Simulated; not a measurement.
Consider Zr2Au.

Space group I4/mmm. Spin-orbit coupling, left out here, splits and shifts the levels of such heavy elements, by tenths of an eV up to several eV.

```cif
data_structure
_symmetry_space_group_name_H-M 'P 1'
_symmetry_Int_Tables_number 1
_cell_length_a 3.2720
_cell_length_b 3.2720
_cell_length_c 11.5000
_cell_angle_alpha 90.000
_cell_angle_beta 90.000
_cell_angle_gamma 90.000
_cell_volume 123.12
loop_
_atom_site_label
_atom_site_type_symbol
_atom_site_fract_x
_atom_site_fract_y
_atom_site_fract_z
_atom_site_occupancy
Zr1 Zr 0.00000 0.00000 0.34000 1
Zr2 Zr 0.50000 0.50000 0.84000 1
Zr3 Zr 0.50000 0.50000 0.16000 1
Zr4 Zr 0.00000 0.00000 0.66000 1
Au1 Au 0.00000 0.00000 0.00000 1
Au2 Au 0.50000 0.50000 0.50000 1
```

Computed with DFT PBEsol, scalar-relativistic, plane waves, PAW.

**What makes up the frontier states of this crystal?**

The calculation finds no gap at the Fermi level.
The states at the Fermi level: Zr 4d (85 %) and Zr 5s (10 %) by Löwdin projection on a minimal orbital set; in space Zr about 70 % and Au about 30 %. The two measures disagree here: the projection uses a minimal set of atomic orbitals, while the spatial cells share out diffuse density by volume.

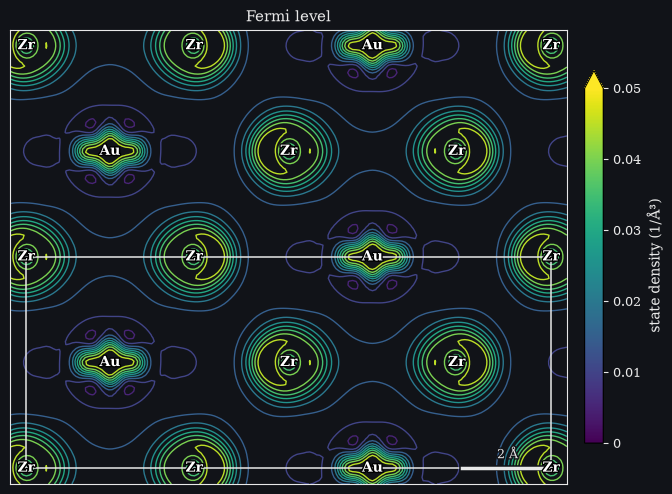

Computed densities of these states (window −0.25 to +0.25 eV about the Fermi level) on the (110) plane of the conventional cell.

Core electrons are frozen (PAW), so the fields are smoothed inside the atomic spheres.

Timing: of two timed runs behind this (inputs of 3 atoms), the shorter needed 14 s of wall time and the longer 50 s, on one thread of Arm Neoverse N1. Launch command: `dft run input.yaml --threads 1 --pin off --max-ram 2560MiB --backend cpu --events-out ev --progress --plain --runs-dir out`. The hosts were shared, so the times are rough. The program was a development build.
